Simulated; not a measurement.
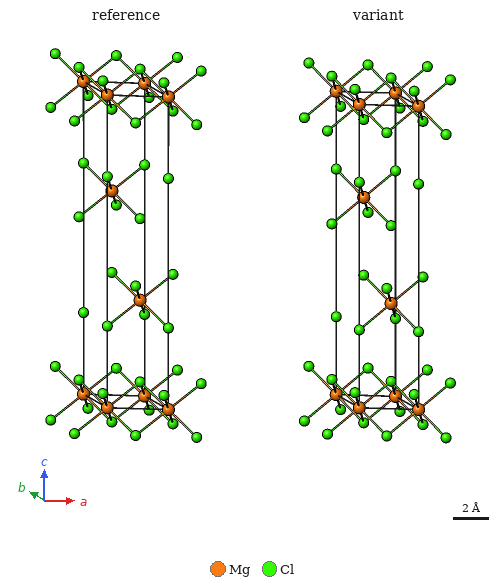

Left: solid MgCl$_{2}$ (set up in R-3m). Right: the same structure after one change, at the same scale. Style: ball-and-stick. Shown: the cell of the calculation, slightly off an axis.

The calculation used DFT PBEsol, scalar-relativistic, plane waves, PAW. (plane-wave cutoff 420 eV; k-point mesh 9 × 9 × 2; occupations gaussian; smearing width 0.02 eV; no spin polarisation)

Question: Which change leads from the left to the right?

Answer: Equal strain along all axes, −3.0 %, is applied. The cell is then held and the atoms relaxed.

Question: How do the computed properties respond?

Answer: It costs 12.2 meV per atom. The pressure goes from 0.0 to 2.0 GPa. The principal stresses (compression positive) are 0.4 GPa along c and 2.9 GPa across it. The gap on the k-mesh goes from 5.63 to 5.81 eV. The volume changes by −8.7 %, with a = b 3.621 → 3.512 Å (−3.0 %), c 18.928 → 18.360 Å (−3.0 %). The largest moves relative to the cell, 0.080 Å, are those of Cl atoms. Mg stays in place. Among the bonded contacts that change: Cl–Mg 2.499 → 2.469 Å. The space group stays R-3m (No. 166).

Wall-clock times with 9 atoms in the input, where recorded: PBEsol single point, 12 s; PBEsol relaxation, 28 s. They ran on one thread (processor not recorded). The times give a sense of scale, and aren't a controlled comparison. The program was a development build.
